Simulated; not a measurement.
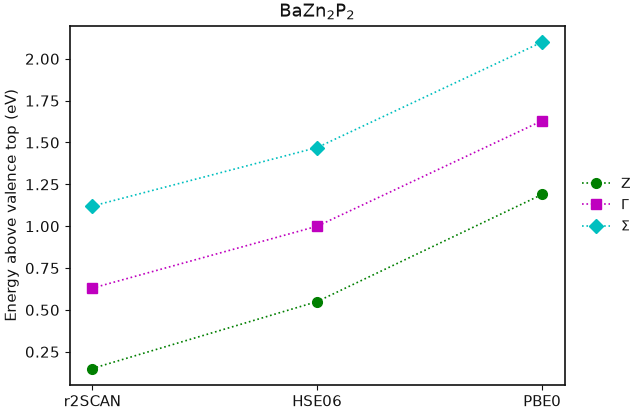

Lowest conduction level at each named k point, counted from the valence-band top at Γ, by several methods on one cell of BaZn2P2, space group I4/mmm (No. 139), 5 atoms in the primitive cell, relaxed with r2SCAN; a = 4.001 Å, c = 13.286 Å (tetragonal axes). All runs are without spin-orbit coupling and carry no moments. In reduced coordinates of the cell that was run, Z is (0.5, 0.5, −0.5) and Σ is (−0.273, 0.273, −0.273).

Does HSE06 shift these levels rigidly from r2SCAN?

Answer. The shifts are +0.40 eV at Z, +0.37 eV at Γ and +0.35 eV at Σ, and at points that aren't plotted +0.26 eV (X), +0.36 eV (N), +0.32 eV (P) and +0.27 eV (Y): over the named points that both runs hold, a spread of 0.14 eV on a mean of 0.33 eV, so one shift describes them only roughly.

How do the methods rank at Z?

Answer. From low to high: r2SCAN 0.15, HSE06 0.55, PBE0 1.19 eV.

Do the methods agree on which of these conduction levels is lowest?

Answer. Yes: all put it at Z.

```
method  program  Z (eV)  Γ (eV)  Σ (eV)
r2SCAN  unnamed    0.15    0.63    1.12
 HSE06  unnamed    0.55    1.00    1.47
  PBE0  unnamed    1.19    1.63    2.10
```

Settings. r2SCAN: built-in PAW set, 10×10×10 k mesh, 500 eV cutoff, Fermi-Dirac smearing of 0.02 eV. HSE06: built-in PAW set, 6×6×6 k mesh, 420 eV cutoff, Fermi-Dirac smearing of 0.02 eV. PBE0: built-in PAW set, 6×6×6 k mesh, 420 eV cutoff, fixed occupations.

These are three of the 5 methods that were run on this cell. The PAW data sets were made with another functional. HSE06 and PBE0: the k mesh is thin for exact exchange. LDA, GGA and most meta-GGA functionals understate gaps. In reduced coordinates of the cell that was run, X is (−0.5, 0.5, 0), N is (0, 0.5, −0.5), P is (−0.25, 0.75, −0.25) and Y is (−0.5, 0.5, −0.045).

One of the runs behind this, the r2SCAN single point (5 atoms in its input), took 16 s (wall time) on 2 threads (processor not recorded). The command was `dft run input.yaml --threads 2 --pin off --max-ram 18432MiB --backend cpu --events-out ev --progress --plain --runs-dir out`. The program was a development build.
